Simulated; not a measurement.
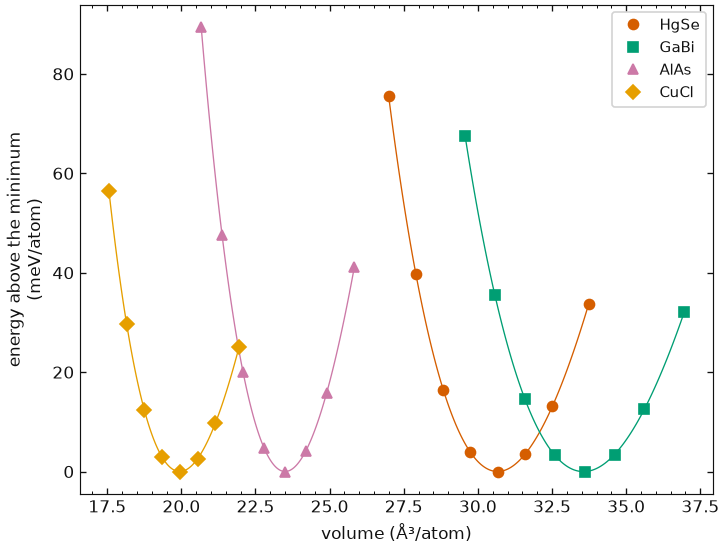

The figure shows the energy above the minimum against volume, with one curve for each compound, for AlAs, CuCl, GaBi and HgSe (all in space group F-43m (No. 216)).

How it was computed, with an electronic-structure code: third-order Birch-Murnaghan fit to density functional energies at scaled volumes of the given relaxed cell, shape and atoms relaxed at each volume (as far as symmetry leaves them free); energies count from the fitted minimum; plane waves with PAW datasets, Γ-centred k mesh. Level: PBE, no spin polarisation.

wave cutoff 420 eV; occupations Gaussian.

Settings that differ: HgSe: k mesh 12×12×12, smearing width 0.1 eV; GaBi: k mesh 12×12×12, smearing width 0.1 eV; AlAs: k mesh 8×8×8, smearing width 0.02 eV; CuCl: k mesh 12×12×12, smearing width 0.02 eV.

### Order the curves by fitted equilibrium volume, smallest first.

CuCl 19.95, AlAs 23.50, HgSe 30.66, GaBi 33.56 Å³/atom.

### Order the curves by fitted bulk modulus, smallest first.

GaBi 35.9, HgSe 42.5, CuCl 48.7, AlAs 67.1 GPa.

Note: a crossing between the sampled k points may be missed (CuCl); the gap is small or closes, and spin-orbit coupling could change it (HgSe).

Wall time of the runs with 2 atoms in the input, where recorded: PBE single point (21 runs), 1.8 to 15 s each; PBE fixed-volume relaxation (7 runs), 27 to 32 s each; PBE cell relaxation (4 runs), 9 to 95 s each. They ran on one thread of Arm Neoverse V1. This isn't a like-for-like benchmark. The hosts were shared, so the times are rough. The program was a development build.
